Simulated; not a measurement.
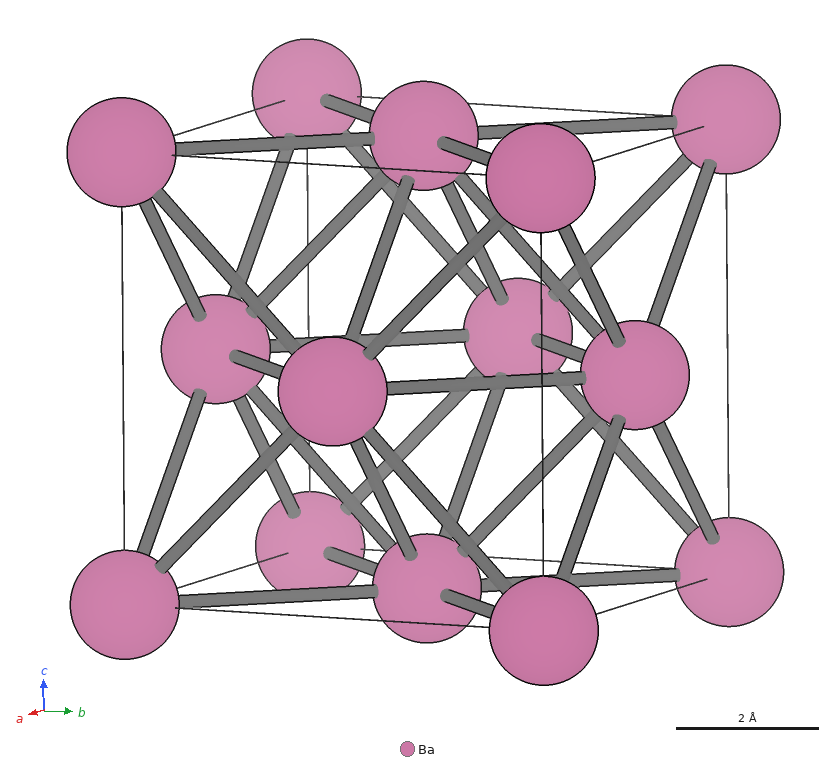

The figure gives a ball-and-stick picture of the atoms, viewed slightly off an axis. The parallelepiped is the drawn cell (a repeat of the simulation cell).

Bond cut-offs: Ba–Ba up to 5.08 Å (cut-off distances).

### How many atoms make up the cell?

4 (barium), counting shared atoms by their share.

### How do the bonded atoms link up through the crystal?

The bonds build a three-dimensional framework.

### Which symmetric structure lies closest to this one?

Strictly the space group is Immm (No. 71, within 0.01 Å). It is a distorted form of a face-centred cubic structure, space group Fm-3m (No. 225) within 0.25 Å: face-centred cubic (Cu type).

Provenance: a structure listed in the Materials Project. The cell was then strained or its atoms displaced on purpose. It was the input of a calculation with the program.

The LDA single point behind this took 31 s (wall time) on one thread (processor not recorded). The program was a development build.
